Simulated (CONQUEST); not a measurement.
# Geometry relaxation, with input and output: ZnO (part 1 of 2)

System: ZnO (Cmc2₁, 8 atoms in the cell).
Method: Kohn-Sham DFT of a periodic cell, PBEsol, PseudoDojo NC PBEsol, no spin polarisation (CONQUEST 1.3).

The structure derives from an entry of the Crystallography Open Database. It belongs to a series of runs on one base structure; here: edges of the box strained at random at fixed volume.

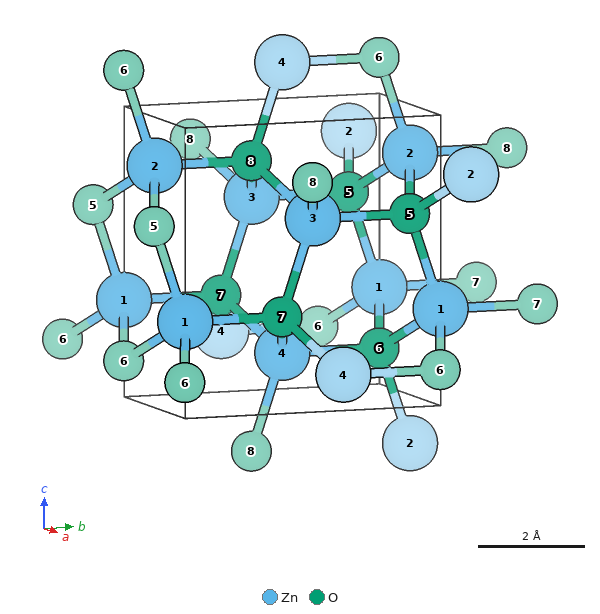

Figure 1. The starting structure (ball-and-stick view of the cell of the calculation, seen slightly off an axis; neighbours outside the cell are drawn fainter; atoms are numbered from 1 in the order of the input). Near neighbours in the crystal (not all of them lie inside the picture): Zn has 4 O at 1.96 to 1.99 Å; O has 4 Zn at 1.96 to 1.99 Å.

Input file:
```
IO.Title ZnO
IO.Coordinates coords.dat
IO.FractionalAtomicCoords T
IO.Iprint 2
IO.Iprint_init 1
General.NumberOfSpecies 2
General.PseudopotentialType hamann
AtomMove.TypeOfRun sqnm
AtomMove.FullStress T
Grid.GridCutoff 120
DM.SolutionMethod diagon
Diag.MPMesh T
Diag.GammaCentred T
Diag.MPMeshX 5
Diag.MPMeshY 4
Diag.MPMeshZ 3
Diag.kT 0.00367493
minE.SCTolerance 1e-7
Basis.MultisiteSF T
Multisite.LFD T
Multisite.Smear T
SC.MaxIters 100
IO.AtomChargeOutput T
AtomMove.NumSteps 30
AtomMove.WriteExtXYZ T
AtomMove.OutputFreq 1
AtomMove.WriteXSF F
IO.Iprint_SC 1
IO.Iprint_DM 1
AtomMove.MaxForceTol 1e-3
%block ChemicalSpeciesLabel
1 65.390 Zn
2 16.000 O
%endblock
%block Zn
Atom.NumberOfSupports 10
Atom.MultisiteRange 6.5
Atom.LFDRange 6.5
%endblock
%block O
Atom.NumberOfSupports 4
Atom.MultisiteRange 6.5
Atom.LFDRange 6.5
%endblock
```

Hardware: 1 thread of Intel Xeon (Sapphire Rapids), 16 GiB of memory available, shared host.

Run as:
```bash
OMP_NUM_THREADS=1 Conquest
```

The program's output:
```
Simulation cell dimensions:     6.2233 a0 x     9.8034 a0 x    10.5299 a0

      Atomic coordinates (a0)
         Atom         X         Y         Z  Species
            1    0.0000    0.0000    3.5100        1
            2    3.1116    0.0000    8.7749        1
            3    0.0000    4.9017    7.0199        1
            4    3.1116    4.9017    1.7550        1
            5    0.0000    8.6173    7.0199        2
            6    3.1116    8.6173    1.7550        2
            7    0.0000    3.7156    3.5100        2
            8    3.1116    3.7156    8.7749        2

         Monkhorst-Pack mesh:   5 x   4 x   3 gamma-centred
        This calculation includes non-local pseudopotentials,
         with a maximum core radius of      6.25288158

    Job title: ZnO
    Job to be run: SQNM atomic relaxation

    Ground state search:
      Support functions represented with PAO basis
      Multi-site SFs used with local filter diagonalisation
      Non-spin-polarised electrons
      Solving for the K matrix using diagonalisation
      Using Fermi-Dirac smearing

    Integration grid size:     32 x   60 x   60

    Integration grid spacing:  0.194 a0 x 0.163 a0 x 0.175 a0

    Number of species:  2
    --------------------------------------------------------
    |   #  mass (au)  Charge (e)  SF Rad (a0)  NSF  Label  |
    --------------------------------------------------------
    |   1     65.390      20.000       12.753   10  Zn     |
    |   2     16.000       6.000       11.356    4  O      |
    --------------------------------------------------------

          PAOs are contracted to multi-site support functions
          SCF tolerance:                 0.00000010
          SCF iterations:               100

    LibXC version:  6. 2. 2
    Using the GGA functional Perdew, Burke & Ernzerhof SOL
    Using the GGA functional Perdew, Burke & Ernzerhof SOL
    Minimum blocs/proc is     1800. Maximum blocs/proc is     1800
    set_atom_dens: In set_atomic_density, electrons :     104.000000000000

    Screened ion int: energy:    -774.331356224163 Ha

    sqnm: starting SQNM atomic relaxation
    sqnm: Tolerance:   0.0010 Ha/a0 Maximum steps:   30
          Harris-Foulkes Energy            :      -901.782281401785099 Ha
          Free Energy (E-TS)               :      -901.782283782675677 Ha
          Harris-Foulkes Energy            :      -901.617391267091534 Ha
          Free Energy (E-TS)               :      -901.617686277878079 Ha
          Harris-Foulkes Energy            :      -901.579016085870080 Ha
          Free Energy (E-TS)               :      -901.579069764733049 Ha
          Harris-Foulkes Energy            :      -901.578733550500715 Ha
          Free Energy (E-TS)               :      -901.578787369132556 Ha
          Harris-Foulkes Energy            :      -901.578260773253646 Ha
          Free Energy (E-TS)               :      -901.578308775928349 Ha
          Harris-Foulkes Energy            :      -901.578336411103692 Ha
          Free Energy (E-TS)               :      -901.578386278158746 Ha
          Harris-Foulkes Energy            :      -901.578333650896639 Ha
          Free Energy (E-TS)               :      -901.578383476542399 Ha
          Harris-Foulkes Energy            :      -901.578332656228895 Ha
          Free Energy (E-TS)               :      -901.578382468925952 Ha
      PulayMixSC: Reached SCF tolerance of  0.25318E-07 after      8 iterations
      | Number of electrons      =       104.000012
      | GS Energy as E-(1/2)TS   =      -901.578357562577480 Ha
      | Free Energy as E-TS      =      -901.578382468925952 Ha
      |* Harris-Foulkes energy   =      -901.578332656228895 Ha
      |* DFT total energy        =      -901.578332656225712 Ha

      force: Forces on atoms (Ha/a0)
      force:  Atom   X              Y              Z
      force:     1   0.0000000000  -0.0022762512  -0.0032510857
      force:     2  -0.0000000000  -0.0022762512  -0.0032510857
      force:     3   0.0000000000  -0.0022762512   0.0032510857
      force:     4  -0.0000000000  -0.0022762512   0.0032510857
      force:     5   0.0000000000   0.0025820932   0.0042970278
      force:     6  -0.0000000000   0.0025820932   0.0042970278
      force:     7   0.0000000000   0.0025820932  -0.0042970278
      force:     8   0.0000000000   0.0025820932  -0.0042970278

      force: Maximum force :        0.00429703(Ha/a0) on atom         8 in z direction
      force: Force Residual:        0.00452120 Ha/a0
      force: Total stress:         -1.25083207     0.00000000     0.00000000 GPa
                             0.00000000    -6.84317110     0.00000000
                             0.00000000     0.00000000    -5.43148449
      force: Average pressure:      4.50849589 GPa

      get_E_and_F: Change in energy during last step of electronic optimisation:  0.99467E-06

    GeomOpt - Iter:    0 MaxF:   0.00429703 Ha/a0 E:    -901.57833266 Ha dE:     0.00000000 Ha

      back_lm: Initial energy is      -901.578333 Ha
          Harris-Foulkes Energy            :      -901.578465230169854 Ha
          Free Energy (E-TS)               :      -901.578515018525195 Ha
          Harris-Foulkes Energy            :      -901.578460370452149 Ha
          Free Energy (E-TS)               :      -901.578510142319487 Ha
          Harris-Foulkes Energy            :      -901.578461870718911 Ha
          Free Energy (E-TS)               :      -901.578511671362435 Ha
          Harris-Foulkes Energy            :      -901.578460243747713 Ha
          Free Energy (E-TS)               :      -901.578510015294341 Ha
          Harris-Foulkes Energy            :      -901.578461222620945 Ha
          Free Energy (E-TS)               :      -901.578511007317047 Ha
      PulayMixSC: Reached SCF tolerance of  0.31344E-07 after      5 iterations
      | Number of electrons      =       104.000010
      | GS Energy as E-(1/2)TS   =      -901.578486114968996 Ha
      | Free Energy as E-TS      =      -901.578511007317047 Ha
      |* Harris-Foulkes energy   =      -901.578461222620945 Ha
      |* DFT total energy        =      -901.578461222612532 Ha
      get_E_and_F: Change in energy during last step of electronic optimisation: -0.97887E-06

      force: Forces on atoms (Ha/a0)
      force:  Atom   X              Y              Z
      force:     1  -0.0000000000  -0.0022921823  -0.0029717892
      force:     2  -0.0000000000  -0.0022921823  -0.0029717892
      force:     3  -0.0000000000  -0.0022921823   0.0029717892
      force:     4  -0.0000000000  -0.0022921823   0.0029717892
      force:     5  -0.0000000000   0.0021616030   0.0036182986
      force:     6  -0.0000000000   0.0021616030   0.0036182986
      force:     7  -0.0000000000   0.0021616030  -0.0036182986
      force:     8  -0.0000000000   0.0021616030  -0.0036182986

      force: Maximum force :        0.00361830(Ha/a0) on atom         6 in z direction
      force: Force Residual:        0.00399063 Ha/a0
      force: Total stress:         -1.59825270     0.00000000     0.00000000 GPa
                            -0.00000000    -6.73607592    -0.00000000
                            -0.00000000     0.00000000    -5.37161696
      force: Average pressure:      4.56864853 GPa

      back_lm: Exit after    1 iterations with energy      -901.578461 Ha

      Simulation cell dimensions:     6.2233 a0 x     9.8034 a0 x    10.5299 a0

      Atomic coordinates (a0)
         Atom         X         Y         Z  Species
            1    0.0000    9.8011    3.5067        1
            2    3.1116    9.8011    8.7716        1
            3    0.0000    4.8994    7.0232        1
            4    3.1116    4.8994    1.7582        1
            5    0.0000    8.6199    7.0242        2
            6    3.1116    8.6199    1.7593        2
            7    0.0000    3.7182    3.5057        2
            8    3.1116    3.7182    8.7706        2
    sqnm: search direction has magnitude          0.00299681

    GeomOpt - Iter:    1 MaxF:   0.00361830 Ha/a0 E:    -901.57846122 Ha dE:    -0.00012857 Ha

    Force Residual:              0.00399063 Ha/a0
    Maximum force:               0.00361830 Ha/a0
    Force tolerance:             0.00100000 Ha/a0
    Energy change:              -0.00012857 Ha
      single_step: initial energy is      -901.578461 Ha
          Harris-Foulkes Energy            :      -901.578560864771021 Ha
          Free Energy (E-TS)               :      -901.578610623840518 Ha
          Harris-Foulkes Energy            :      -901.578558163588923 Ha
          Free Energy (E-TS)               :      -901.578607926679524 Ha
          Harris-Foulkes Energy            :      -901.578559152655316 Ha
          Free Energy (E-TS)               :      -901.578608920805550 Ha
          Harris-Foulkes Energy            :      -901.578558430770045 Ha
          Free Energy (E-TS)               :      -901.578608184068116 Ha
          Harris-Foulkes Energy            :      -901.578558923447190 Ha
          Free Energy (E-TS)               :      -901.578608683516791 Ha
      PulayMixSC: Reached SCF tolerance of  0.21048E-07 after      5 iterations
      | Number of electrons      =       104.000012
      | GS Energy as E-(1/2)TS   =      -901.578583803481934 Ha
      | Free Energy as E-TS      =      -901.578608683516791 Ha
      |* Harris-Foulkes energy   =      -901.578558923447190 Ha
      |* DFT total energy        =      -901.578558923443097 Ha
      get_E_and_F: Change in energy during last step of electronic optimisation: -0.49268E-06

      force: Forces on atoms (Ha/a0)
      force:  Atom   X              Y              Z
      force:     1  -0.0000000000  -0.0028340692  -0.0035540467
      force:     2  -0.0000000000  -0.0028340692  -0.0035540467
      force:     3  -0.0000000000  -0.0028340692   0.0035540467
      force:     4  -0.0000000000  -0.0028340692   0.0035540467
      force:     5  -0.0000000000   0.0018761526   0.0031818870
      force:     6  -0.0000000000   0.0018761526   0.0031818870
      force:     7   0.0000000000   0.0018761526  -0.0031818870
      force:     8  -0.0000000000   0.0018761526  -0.0031818870

      force: Maximum force :        0.00355405(Ha/a0) on atom         3 in z direction
      force: Force Residual:        0.00414171 Ha/a0
      force: Total stress:         -1.81017275     0.00000000    -0.00000000 GPa
                             0.00000000    -6.48664472    -0.00000000
                             0.00000000    -0.00000000    -5.33925146
      force: Average pressure:      4.54535631 GPa

      Simulation cell dimensions:     6.2233 a0 x     9.8034 a0 x    10.5299 a0

      Atomic coordinates (a0)
         Atom         X         Y         Z  Species
            1   -0.0000    9.7993    3.5044        1
            2    3.1116    9.7993    8.7694        1
            3   -0.0000    4.8976    7.0254        1
            4    3.1116    4.8976    1.7605        1
            5   -0.0000    8.6215    7.0269        2
            6    3.1116    8.6215    1.7619        2
            7   -0.0000    3.7198    3.5030        2
            8    3.1116    3.7198    8.7679        2
    sqnm: search direction has magnitude          0.00380941

    GeomOpt - Iter:    2 MaxF:   0.00355405 Ha/a0 E:    -901.57855892 Ha dE:    -0.00009770 Ha

    Force Residual:              0.00414171 Ha/a0
    Maximum force:               0.00355405 Ha/a0
    Force tolerance:             0.00100000 Ha/a0
    Energy change:              -0.00009770 Ha
      single_step: initial energy is      -901.578559 Ha
          Harris-Foulkes Energy            :      -901.578669104103028 Ha
          Free Energy (E-TS)               :      -901.578718832650452 Ha
          Harris-Foulkes Energy            :      -901.578666045652426 Ha
          Free Energy (E-TS)               :      -901.578715778364085 Ha
          Harris-Foulkes Energy            :      -901.578667105929526 Ha
          Free Energy (E-TS)               :      -901.578716845362351 Ha
          Harris-Foulkes Energy            :      -901.578666284946166 Ha
          Free Energy (E-TS)               :      -901.578716008255242 Ha
          Harris-Foulkes Energy            :      -901.578666838224535 Ha
          Free Energy (E-TS)               :      -901.578716569211338 Ha
      PulayMixSC: Reached SCF tolerance of  0.25620E-07 after      5 iterations
      | Number of electrons      =       104.000014
      | GS Energy as E-(1/2)TS   =      -901.578691703717936 Ha
      | Free Energy as E-TS      =      -901.578716569211338 Ha
      |* Harris-Foulkes energy   =      -901.578666838224535 Ha
      |* DFT total energy        =      -901.578666838223171 Ha
      get_E_and_F: Change in energy during last step of electronic optimisation: -0.55328E-06

      force: Forces on atoms (Ha/a0)
      force:  Atom   X              Y              Z
      force:     1  -0.0000000000  -0.0022956360  -0.0027664314
      force:     2  -0.0000000000  -0.0022956360  -0.0027664315
      force:     3  -0.0000000000  -0.0022956360   0.0027664314
      force:     4   0.0000000000  -0.0022956361   0.0027664315
      force:     5  -0.0000000000   0.0015796565   0.0025882473
      force:     6  -0.0000000000   0.0015796565   0.0025882474
      force:     7  -0.0000000000   0.0015796565  -0.0025882473
      force:     8  -0.0000000000   0.0015796565  -0.0025882474

      force: Maximum force :        0.00276643(Ha/a0) on atom         4 in z direction
      force: Force Residual:        0.00332546 Ha/a0
      force: Total stress:         -2.07058839     0.00000000     0.00000000 GPa
                             0.00000000    -6.37383091    -0.00000000
                             0.00000000     0.00000000    -5.21070345
      force: Average pressure:      4.55170759 GPa

      Simulation cell dimensions:     6.2233 a0 x     9.8034 a0 x    10.5299 a0

      Atomic coordinates (a0)
         Atom         X         Y         Z  Species
            1    0.0000    9.7981    3.5016        1
            2    3.1116    9.7981    8.7665        1
            3    0.0000    4.8964    7.0283        1
            4    3.1116    4.8964    1.7633        1
            5    0.0000    8.6237    7.0306        2
            6    3.1116    8.6237    1.7657        2
            7    0.0000    3.7220    3.4992        2
            8    3.1116    3.7220    8.7642        2
    sqnm: search direction has magnitude          0.00283425

    GeomOpt - Iter:    3 MaxF:   0.00276643 Ha/a0 E:    -901.57866684 Ha dE:    -0.00010791 Ha

    Force Residual:              0.00332546 Ha/a0
    Maximum force:               0.00276643 Ha/a0
    Force tolerance:             0.00100000 Ha/a0
    Energy change:              -0.00010791 Ha
      single_step: initial energy is      -901.578667 Ha
          Harris-Foulkes Energy            :      -901.578729790211355 Ha
          Free Energy (E-TS)               :      -901.578779464686249 Ha
          Harris-Foulkes Energy            :      -901.578729158777719 Ha
          Free Energy (E-TS)               :      -901.578778841280155 Ha
          Harris-Foulkes Energy            :      -901.578728284322665 Ha
          Free Energy (E-TS)               :      -901.578777979337133 Ha
          Harris-Foulkes Energy            :      -901.578728677902063 Ha
          Free Energy (E-TS)               :      -901.578778371790577 Ha
      PulayMixSC: Reached SCF tolerance of  0.43854E-07 after      4 iterations
      | Number of electrons      =       104.000014
      | GS Energy as E-(1/2)TS   =      -901.578753524846320 Ha
      | Free Energy as E-TS      =      -901.578778371790577 Ha
      |* Harris-Foulkes energy   =      -901.578728677902063 Ha
      |* DFT total energy        =      -901.578728677859658 Ha
      get_E_and_F: Change in energy during last step of electronic optimisation: -0.39358E-06

      force: Forces on atoms (Ha/a0)
      force:  Atom   X              Y              Z
      force:     1  -0.0000000000  -0.0016322304  -0.0018570332
      force:     2  -0.0000000000  -0.0016322312  -0.0018570337
      force:     3  -0.0000000000  -0.0016322307   0.0018570332
      force:     4  -0.0000000000  -0.0016322314   0.0018570338
      force:     5   0.0000000000   0.0012571023   0.0022659375
      force:     6   0.0000000000   0.0012571023   0.0022659382
      force:     7   0.0000000000   0.0012571024  -0.0022659376
      force:     8   0.0000000000   0.0012571025  -0.0022659381

      force: Maximum force :        0.00226594(Ha/a0) on atom         6 in z direction
      force: Force Residual:        0.00253254 Ha/a0
      force: Total stress:         -2.21738674     0.00000000    -0.00000000 GPa
                            -0.00000000    -6.20406059    -0.00000000
                            -0.00000000    -0.00000000    -5.09450762
      force: Average pressure:      4.50531832 GPa

      Simulation cell dimensions:     6.2233 a0 x     9.8034 a0 x    10.5299 a0

      Atomic coordinates (a0)
         Atom         X         Y         Z  Species
            1   -0.0000    9.7959    3.5006        1
            2    3.1116    9.7959    8.7655        1
            3   -0.0000    4.8942    7.0293        1
            4    3.1116    4.8942    1.7644        1
            5   -0.0000    8.6254    7.0334        2
            6    3.1116    8.6254    1.7684        2
            7   -0.0000    3.7237    3.4965        2
            8    3.1116    3.7237    8.7614        2
    sqnm: search direction has magnitude          0.00256208

    GeomOpt - Iter:    4 MaxF:   0.00226594 Ha/a0 E:    -901.57872868 Ha dE:    -0.00006184 Ha
```
